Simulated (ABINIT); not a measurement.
## C: dielectric calculation (part 2 of 3)

The same run, continued: C (P6₃/mmc, 4 atoms in the cell); Kohn-Sham DFT of a periodic cell, PBE, PseudoDojo NC SR PBE v0.4.1 standard, no spin polarisation (ABINIT 10.8.3); cutoff 843.55 eV, 8×8×4 k-mesh, fixed occupations. The structure derives from an entry of the Crystallography Open Database.

Geometry of the input (Å; fractional positions):
```
2.5221  0.0000  0.0000
-1.2611  2.1842  0.0000
0.0000  0.0000  4.1186
C  0.6667  0.3333  0.9375
C  0.3333  0.6667  0.4375
C  0.6667  0.3333  0.5625
C  0.3333  0.6667  0.0625
```

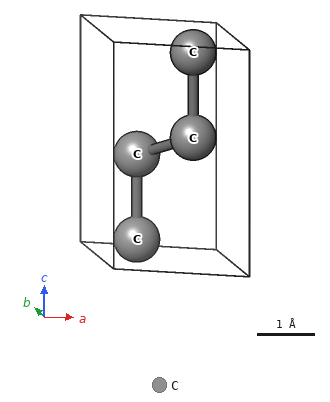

The structure (ball-and-stick view of the cell of the calculation, seen slightly off an axis). An atom can appear more than once, as a periodic image.

### Log, continued
```
 The list of irreducible perturbations for this q vector is:
    1)    idir= 1    ipert=   5
    2)    idir= 2    ipert=   5
    3)    idir= 3    ipert=   5

================================================================================

--------------------------------------------------------------------------------
 Perturbation wavevector (in red.coord.)   0.000000  0.000000  0.000000
 Perturbation : derivative vs k along direction   1
 The set of symmetries contains only one element for this perturbation.
 symkpt : not enough symmetry to change the number of k points.

--------------------------------------------------------------------------------

--------------------------------------------------------------------------------

 Initialisation of the first-order wave-functions :
  ireadwf=   0

--- !BeginCycle
iteration_state: {dtset: 2, }
solver: {iscf: -3, nstep: 80, nline: 4, wfoptalg: 0, }
tolerances: {tolwfr: 1.00E-18, }
...

     iter   2DEtotal(Ha)        deltaE(Ha) residm    vres2
-ETOT  1  -37.540549338986     -3.754E+01 8.634E-01 0.000E+00
 ETOT  2  -37.636039501923     -9.549E-02 6.289E-03 0.000E+00
 ETOT  3  -37.636739605648     -7.001E-04 2.370E-04 0.000E+00
 ETOT  4  -37.636749925195     -1.032E-05 6.700E-06 0.000E+00
 ETOT  5  -37.636750151903     -2.267E-07 2.592E-07 0.000E+00
 ETOT  6  -37.636750158024     -6.121E-09 7.939E-09 0.000E+00
 ETOT  7  -37.636750158209     -1.845E-10 3.152E-10 0.000E+00
 ETOT  8  -37.636750158215     -5.819E-12 1.029E-11 0.000E+00
 ETOT  9  -37.636750158215     -2.629E-13 4.081E-13 0.000E+00
 ETOT 10  -37.636750158215      4.263E-14 1.380E-14 0.000E+00
 ETOT 11  -37.636750158215     -3.553E-14 5.437E-16 0.000E+00
 ETOT 12  -37.636750158215      1.421E-14 1.896E-17 0.000E+00
 ETOT 13  -37.636750158215      7.105E-15 9.998E-19 0.000E+00

 At SCF step   13   max residual=  1.00E-18 < tolwfr=  1.00E-18 =>converged.
================================================================================

 ----iterations are completed or convergence reached----

 Mean square residual over all n,k,spin=   53.141E-20; max=  99.977E-20
 dfpt_looppert : ek2=    7.4152553912E+01
          f-sum rule ratio=    1.0019122106E+00
 Expectation of eigenvalue derivatives (hartree) for nkpt= 128  k points:
  (in case of degenerate eigenvalues, averaged derivative)
 kpt#   1, nband=  8, wtk=  0.00781, kpt=  0.0000  0.0000  0.1250 (reduced coord)
   0.00000   -0.00000    0.00000   -0.00000   -0.00000    0.00000   -0.00000   -0.00000
 prteigrs : prtvol=0 or 1, do not print more k-points.

 2DEtotal=   -0.3763675016E+02 Ha. Also 2DEtotal=   -0.102414814560E+04 eV
    (  non-var. 2DEtotal :   -3.7636750155E+01 Ha)

--------------------------------------------------------------------------------
 Perturbation wavevector (in red.coord.)   0.000000  0.000000  0.000000
 Perturbation : derivative vs k along direction   2
 The set of symmetries contains only one element for this perturbation.
 symkpt : not enough symmetry to change the number of k points.

--------------------------------------------------------------------------------

--------------------------------------------------------------------------------

 Initialisation of the first-order wave-functions :
  ireadwf=   0

--- !BeginCycle
iteration_state: {dtset: 2, }
solver: {iscf: -3, nstep: 80, nline: 4, wfoptalg: 0, }
tolerances: {tolwfr: 1.00E-18, }
...

     iter   2DEtotal(Ha)        deltaE(Ha) residm    vres2
-ETOT  1  -37.541745218771     -3.754E+01 9.871E-01 0.000E+00
 ETOT  2  -37.636057310496     -9.431E-02 8.327E-03 0.000E+00
 ETOT  3  -37.636739966016     -6.827E-04 3.009E-04 0.000E+00
 ETOT  4  -37.636749935022     -9.969E-06 8.796E-06 0.000E+00
 ETOT  5  -37.636750153131     -2.181E-07 3.303E-07 0.000E+00
 ETOT  6  -37.636750159011     -5.880E-09 1.072E-08 0.000E+00
 ETOT  7  -37.636750159188     -1.774E-10 4.134E-10 0.000E+00
 ETOT  8  -37.636750159194     -5.663E-12 1.412E-11 0.000E+00
 ETOT  9  -37.636750159194     -2.274E-13 5.423E-13 0.000E+00
 ETOT 10  -37.636750159194     -2.132E-14 1.924E-14 0.000E+00
 ETOT 11  -37.636750159194      2.132E-14 7.305E-16 0.000E+00
 ETOT 12  -37.636750159194      1.421E-14 2.681E-17 0.000E+00
 ETOT 13  -37.636750159194     -7.105E-15 1.004E-18 0.000E+00
 ETOT 14  -37.636750159194      7.105E-15 9.998E-19 0.000E+00

 At SCF step   14   max residual=  1.00E-18 < tolwfr=  1.00E-18 =>converged.
================================================================================

 ----iterations are completed or convergence reached----

 Mean square residual over all n,k,spin=   53.290E-20; max=  99.977E-20
 dfpt_looppert : ek2=    7.4152553909E+01
          f-sum rule ratio=    1.0019122107E+00
 Expectation of eigenvalue derivatives (hartree) for nkpt= 128  k points:
  (in case of degenerate eigenvalues, averaged derivative)
 kpt#   1, nband=  8, wtk=  0.00781, kpt=  0.0000  0.0000  0.1250 (reduced coord)
   0.00000    0.00000   -0.00000   -0.00000   -0.00000   -0.00000   -0.00000   -0.00000
 prteigrs : prtvol=0 or 1, do not print more k-points.

 2DEtotal=   -0.3763675016E+02 Ha. Also 2DEtotal=   -0.102414814563E+04 eV
    (  non-var. 2DEtotal :   -3.7636750156E+01 Ha)

--------------------------------------------------------------------------------
 Perturbation wavevector (in red.coord.)   0.000000  0.000000  0.000000
 Perturbation : derivative vs k along direction   3
 The set of symmetries contains only one element for this perturbation.
 symkpt : not enough symmetry to change the number of k points.

--------------------------------------------------------------------------------

--------------------------------------------------------------------------------

 Initialisation of the first-order wave-functions :
  ireadwf=   0

--- !BeginCycle
iteration_state: {dtset: 2, }
solver: {iscf: -3, nstep: 80, nline: 4, wfoptalg: 0, }
tolerances: {tolwfr: 1.00E-18, }
...

     iter   2DEtotal(Ha)        deltaE(Ha) residm    vres2
-ETOT  1  -10.546721587600     -1.055E+01 3.090E-01 0.000E+00
 ETOT  2  -10.569188561486     -2.247E-02 7.674E-04 0.000E+00
 ETOT  3  -10.569326869382     -1.383E-04 3.673E-05 0.000E+00
 ETOT  4  -10.569328533391     -1.664E-06 3.118E-07 0.000E+00
 ETOT  5  -10.569328562194     -2.880E-08 2.111E-08 0.000E+00
 ETOT  6  -10.569328562784     -5.895E-10 1.702E-10 0.000E+00
 ETOT  7  -10.569328562797     -1.313E-11 1.119E-11 0.000E+00
 ETOT  8  -10.569328562797     -2.949E-13 1.029E-13 0.000E+00
 ETOT  9  -10.569328562797     -5.329E-15 6.874E-15 0.000E+00
 ETOT 10  -10.569328562797     -1.776E-15 6.285E-17 0.000E+00
 ETOT 11  -10.569328562797      5.329E-15 4.165E-18 0.000E+00
 ETOT 12  -10.569328562797     -5.329E-15 9.954E-19 0.000E+00

 At SCF step   12   max residual=  9.95E-19 < tolwfr=  1.00E-18 =>converged.
================================================================================

 ----iterations are completed or convergence reached----

 Mean square residual over all n,k,spin=   53.591E-20; max=  99.543E-20
 dfpt_looppert : ek2=    2.0855122762E+01
          f-sum rule ratio=    1.0002928909E+00
 Expectation of eigenvalue derivatives (hartree) for nkpt= 128  k points:
  (in case of degenerate eigenvalues, averaged derivative)
 kpt#   1, nband=  8, wtk=  0.00781, kpt=  0.0000  0.0000  0.1250 (reduced coord)
   0.06379   -0.35571    0.46227    0.05123    0.05123   -0.35940   -0.11507   -0.11507
 prteigrs : prtvol=0 or 1, do not print more k-points.

 2DEtotal=   -0.1056932856E+02 Ha. Also 2DEtotal=   -0.287606081883E+03 eV
    (  non-var. 2DEtotal :   -1.0569328561E+01 Ha)
================================================================================

 ---- first-order wavefunction calculations are completed ----

 Total localisation tensor (bohr^2) in cartesian coordinates
  WARNING : still subject to testing - especially symmetries.
      direction              matrix element
   alpha     beta       real part   imaginary part
     1        1       1.4235816577   -0.0000000000
     1        2      -0.4931431520   -0.0000000000
     1        3       0.0000000000    0.0000000000
     2        1      -0.4931431520   -0.0000000000
     2        2       0.8541489947    0.0000000000
     2        3       0.0000000000    0.0000000000
     3        1       0.0000000000    0.0000000000
     3        2       0.0000000000    0.0000000000
     3        3       0.8539137326   -0.0000000000

 respfn : d/dk was computed, but no 2DTE, so no DDB output.

================================================================================
== DATASET  3 ==================================================================

--- !DatasetInfo
iteration_state: {dtset: 3, }
dimensions: {natom: 4, nkpt: 128, mband: 8, nsppol: 1, nspinor: 1, nspden: 1, mpw: 1277, }
cutoff_energies: {ecut:  31.0, pawecutdg:  -1.0, }
electrons: {nelect:   1.60000000E+01, charge:   0.00000000E+00, occopt:   1.00000000E+00, tsmear:   1.00000000E-02, }
meta: {optdriver: 1, rfelfd: 3, }
...

 mkfilename : getwfk/=0, take file _WFK from output of DATASET   1.

 mkfilename : getddk/=0, take file _1WF from output of DATASET   2.

 Exchange-correlation functional for the present dataset will be:
  GGA: Perdew-Burke-Ernzerhof functional - ixc=11
  J.P.Perdew, K.Burke, M.Ernzerhof, PRL 77, 3865 (1996)

 Real(R)+Recip(G) space primitive vectors, cartesian coordinates (Bohr,Bohr^-1):
 R(1)=  4.7660783  0.0000000  0.0000000  G(1)=  0.2098161  0.1211374  0.0000000
 R(2)= -2.3830391  4.1275448  0.0000000  G(2)=  0.0000000  0.2422748  0.0000000
 R(3)=  0.0000000  0.0000000  7.7830260  G(3)=  0.0000000  0.0000000  0.1284847
 Unit cell volume ucvol=  1.5310926E+02 bohr^3
 Angles (23,13,12)=  9.00000000E+01  9.00000000E+01  1.20000000E+02 degrees
 setup1 : take into account q-point for computing boxcut.

 getcut: wavevector=  0.0000  0.0000  0.0000  ngfft=  24  24  40
         ecut(hartree)=     31.000   => boxcut(ratio)=   2.00911
--------------------------------------------------------------------------------

 ==>  initialize data related to q vector <==

 The list of irreducible perturbations for this q vector is:
    1)    idir= 1    ipert=   6
    2)    idir= 3    ipert=   6

================================================================================

 The perturbation idir=   2  ipert=   6 is
 symmetric of a previously calculated perturbation.
 So, its SCF calculation is not needed.

--------------------------------------------------------------------------------
 Perturbation wavevector (in red.coord.)   0.000000  0.000000  0.000000
 Perturbation : homogeneous electric field along direction   1
 The set of symmetries contains only one element for this perturbation.
 symkpt : not enough symmetry to change the number of k points.

--------------------------------------------------------------------------------

--------------------------------------------------------------------------------

 Initialisation of the first-order wave-functions :
  ireadwf=   0

--- !BeginCycle
iteration_state: {dtset: 3, }
solver: {iscf: 7, nstep: 80, nline: 4, wfoptalg: 0, }
tolerances: {tolvrs: 1.00E-09, }
...

     iter   2DEtotal(Ha)        deltaE(Ha) residm    vres2
-ETOT  1  -130.42879382061     -1.304E+02 6.213E+00 1.669E+03
 ETOT  2  -131.51476082762     -1.086E+00 5.526E-02 8.426E+00
 ETOT  3  -131.52129782849     -6.537E-03 1.221E-03 1.179E+00
 ETOT  4  -131.52163387747     -3.360E-04 1.952E-05 5.299E-01
 ETOT  5  -131.52189542845     -2.616E-04 1.043E-06 1.281E-03
 ETOT  6  -131.52189609465     -6.662E-07 1.907E-08 9.803E-07
 ETOT  7  -131.52189609638     -1.734E-09 9.281E-10 7.083E-08
 ETOT  8  -131.52189609645     -6.852E-11 2.914E-11 3.030E-09
 ETOT  9  -131.52189609646     -3.723E-12 1.190E-12 7.188E-12

 At SCF step    9       vres2   =  7.19E-12 < tolvrs=  1.00E-09 =>converged.
-open ddk wf file :runo_DS2_1WF13
-open ddk wf file :runo_DS2_1WF14
-open ddk wf file :runo_DS2_1WF15
================================================================================

 ----iterations are completed or convergence reached----

 Mean square residual over all n,k,spin=   55.714E-16; max=  11.895E-13

 2DEtotal=   -0.1315218961E+03 Ha. Also 2DEtotal=   -0.357889311448E+04 eV
    (  non-var. 2DEtotal :   -1.3152189595E+02 Ha)

--------------------------------------------------------------------------------
 Perturbation wavevector (in red.coord.)   0.000000  0.000000  0.000000
 Perturbation : homogeneous electric field along direction   3
 The set of symmetries contains only one element for this perturbation.
 symkpt : not enough symmetry to change the number of k points.

--------------------------------------------------------------------------------

--------------------------------------------------------------------------------

 Initialisation of the first-order wave-functions :
  ireadwf=   0

--- !BeginCycle
iteration_state: {dtset: 3, }
solver: {iscf: 7, nstep: 80, nline: 4, wfoptalg: 0, }
tolerances: {tolvrs: 1.00E-09, }
...

     iter   2DEtotal(Ha)        deltaE(Ha) residm    vres2
-ETOT  1  -37.486315413017     -3.749E+01 2.607E+00 3.272E+02
 ETOT  2  -37.704230586351     -2.179E-01 4.287E-03 1.228E+01
 ETOT  3  -37.708191918281     -3.961E-03 4.212E-04 8.429E+00
 ETOT  4  -37.718257112432     -1.007E-02 1.864E-05 2.175E-02
 ETOT  5  -37.718281085701     -2.397E-05 3.160E-07 1.233E-04
 ETOT  6  -37.718281139614     -5.391E-08 3.379E-09 1.042E-06
 ETOT  7  -37.718281140476     -8.624E-10 6.057E-11 3.685E-09
 ETOT  8  -37.718281140480     -4.093E-12 1.895E-12 1.192E-10

 At SCF step    8       vres2   =  1.19E-10 < tolvrs=  1.00E-09 =>converged.
-open ddk wf file :runo_DS2_1WF13
-open ddk wf file :runo_DS2_1WF14
-open ddk wf file :runo_DS2_1WF15
================================================================================

 ----iterations are completed or convergence reached----

 Mean square residual over all n,k,spin=   14.080E-15; max=  18.954E-13

 2DEtotal=   -0.3771828114E+02 Ha. Also 2DEtotal=   -0.102636671665E+04 eV
    (  non-var. 2DEtotal :   -3.7718281148E+01 Ha)
================================================================================

 ---- first-order wavefunction calculations are completed ----

 ==> Compute Derivative Database <==
 The violation of the charge neutrality conditions
 by the effective charges is as follows :
    atom        electric field
 displacement     direction
       1               1       -0.030595        0.000000
       1               2        0.000000        0.000000
       1               3        0.000000        0.000000
       2               1        0.000000        0.000000
       2               2       -0.030595        0.000000
       2               3        0.000000        0.000000
       3               1        0.000000        0.000000
       3               2        0.000000        0.000000
       3               3       -0.004619        0.000000

 Effective charge tensors after
 imposition of the charge neutrality (if requested by user),
 and eventual restriction to some part :
   atom    displacement
         1         1   -8.881784E-16    0.000000E+00    0.000000E+00
         1         2   -1.197231E-15    8.881784E-16    0.000000E+00
         1         3    0.000000E+00    0.000000E+00    0.000000E+00
         2         1    8.881784E-16    0.000000E+00    0.000000E+00
         2         2    9.820473E-16   -8.881784E-16    0.000000E+00
         2         3    0.000000E+00    0.000000E+00    0.000000E+00
         3         1    8.881784E-16    0.000000E+00    0.000000E+00
         3         2    1.412414E-15   -8.881784E-16    0.000000E+00
         3         3    0.000000E+00    0.000000E+00    0.000000E+00
         4         1   -8.881784E-16    0.000000E+00    0.000000E+00
         4         2   -1.197231E-15    8.881784E-16    0.000000E+00
         4         3    0.000000E+00    0.000000E+00    0.000000E+00
 Now, the imaginary part of the dynamical matrix is zeroed

  Dielectric tensor, in cartesian coordinates,
     j1       j2             matrix element
  dir pert dir pert     real part    imaginary part

   1    6   1    6         5.6583309282        -0.0000000000

   2    6   2    6         5.6583309283        -0.0000000000

   3    6   3    6         5.7500429093        -0.0000000000

  Effective charges, in cartesian coordinates,
  (from electric field response)
   if specified in the inputs, charge neutrality has been imposed
     j1       j2             matrix element
  dir pert dir pert     real part    imaginary part

== END DATASET(S) ==============================================================
================================================================================

 -outvars: echo values of variables after computation  --------
            acell      1.0000000000E+00  1.0000000000E+00  1.0000000000E+00 Bohr
           etotal1    -2.4065487763E+01
           etotal2    -1.0569328563E+01
           etotal3    -3.7718281140E+01
            fcart1    -2.8248017310E-28 -3.2618000799E-29 -8.3805562150E-04
                       1.6948810386E-28  2.2832600557E-28 -8.3805562150E-04
                       5.6496034620E-29 -3.5879800875E-28  8.3805562150E-04
                       5.6496034620E-29  1.6309000398E-28  8.3805562150E-04
            fcart3     0.0000000000E+00  0.0000000000E+00  0.0000000000E+00
                       0.0000000000E+00  0.0000000000E+00  0.0000000000E+00
                       0.0000000000E+00  0.0000000000E+00  0.0000000000E+00
                       0.0000000000E+00  0.0000000000E+00  0.0000000000E+00
            rprim      4.7660782589E+00  0.0000000000E+00  0.0000000000E+00
                      -2.3830391295E+00  4.1275448487E+00  0.0000000000E+00
                       0.0000000000E+00  0.0000000000E+00  7.7830260169E+00
           strten1     3.7285951104E-04  3.7285951064E-04 -4.7307127256E-04
                       0.0000000000E+00  0.0000000000E+00  1.4717043217E-13
           strten3     0.0000000000E+00  0.0000000000E+00  0.0000000000E+00
                       0.0000000000E+00  0.0000000000E+00  0.0000000000E+00
           xangst      1.2610499991E+00  7.2806755648E-01  3.8611874974E+00
                      -1.7639288479E-11  1.4561351130E+00  1.8018874988E+00
                       1.2610499991E+00  7.2806755648E-01  2.3167124984E+00
                      -1.7639288479E-11  1.4561351130E+00  2.5741249983E-01
             xred      6.6666666667E-01  3.3333333333E-01  9.3750000000E-01
                       3.3333333333E-01  6.6666666667E-01  4.3750000000E-01
                       6.6666666667E-01  3.3333333333E-01  5.6250000000E-01
                       3.3333333333E-01  6.6666666667E-01  6.2500000000E-02
 Calculation completed.
```

### File anaddb.abo
```
.Version 10.8.3 of ANADDB
================================================================================

 -outvars_anaddb: echo values of input variables ----------------------

 Flags :
     dieflag         2
 Miscellaneous information :
         asr         1

================================================================================

 read the DDB information and perform some checks

  ==== Info on the Cryst% object ====
 Real(R)+Recip(G) space primitive vectors, cartesian coordinates (Bohr,Bohr^-1):
 R(1)=  4.7660783  0.0000000  0.0000000  G(1)=  0.2098161  0.1211374  0.0000000
 R(2)= -2.3830391  4.1275448  0.0000000  G(2)=  0.0000000  0.2422748  0.0000000
 R(3)=  0.0000000  0.0000000  7.7830260  G(3)=  0.0000000  0.0000000  0.1284847
 Unit cell volume ucvol=  1.5310926E+02 bohr^3
 Angles (23,13,12)=  9.00000000E+01  9.00000000E+01  1.20000000E+02 degrees
 Time-reversal symmetry is present
 Reduced atomic positions [iatom, xred, symbol]:
    1)    0.6666667  0.3333333  0.9375000   C
    2)    0.3333333  0.6666667  0.4375000   C
    3)    0.6666667  0.3333333  0.5625000   C
    4)    0.3333333  0.6666667  0.0625000   C

 DDB file with 3 blocks has been read.

================================================================================

 Dielectric Tensor and Effective Charges

 anaddb : Zero the imaginary part of the Dynamical Matrix at Gamma,
   and impose the ASR on the effective charges
```
